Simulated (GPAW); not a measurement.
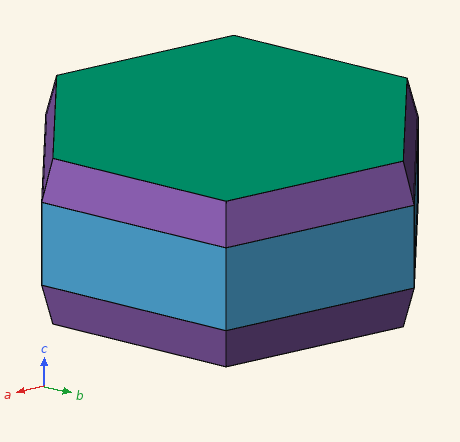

Crystal habit computed by the BFDH rule (growth rate of a face proportional to 1/d, systematic absences taken into account). This is a geometric estimate, not an energy calculation. Faces of one form share a colour. Cell of Nb2AsC: space group P6_3/mmc (No. 194), a = 3.357 Å, b = 3.357 Å, c = 11.932 Å, α = 90.00°, β = 90.00°, γ = 120.00°. Origin: a cell listed in the Materials Project, as set up for an electronic-structure calculation. Forms under 0.4 % of the area are left out.

### Index the forms that can be seen.

teal: {002} (d = 5.97 Å, 48 % of the area); blue: {100} (d = 2.91 Å, 26 % of the area); purple: {101} (d = 2.82 Å, 26 % of the area).

The PBE single point behind this (8 atoms in its input) took 4.2 min of wall time on one thread of Arm Neoverse V2. The host was shared with other jobs, which can slow a run.
